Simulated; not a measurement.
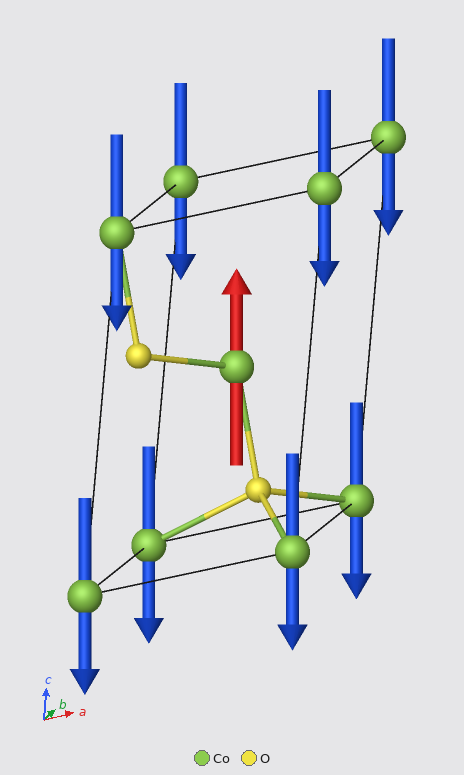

An orthographic ball-and-stick view of the structure, slightly off an axis. Atoms at the boundary of the cell (the run's own, in a reduced setting) (the box) are drawn once for each face, edge or corner they touch. Arrows are the site magnetic moments above 0.25 μB (those induced on non-metal atoms are left out); longer means larger, and red and blue are up and down (without spin-orbit coupling the axis itself is arbitrary).

This is the state reached for CoO. The calculation used DFT PBE, scalar-relativistic, plane waves, PAW, with 420 eV cutoff, k-points about 0.15 Å⁻¹ apart, Gaussian smearing of 0.01 eV, collinear spins.

Q: What do the arrows say about the order?

A: Antiferromagnetic (within this cell). Site moments: 1 Co +2.0 μB and 1 Co −2.0 μB. The net spin moment of the whole cell is 0.0 μB.

The initial geometry was a structure listed in the Materials Project. Relaxation method: DFT PBE, scalar-relativistic, plane waves, PAW.
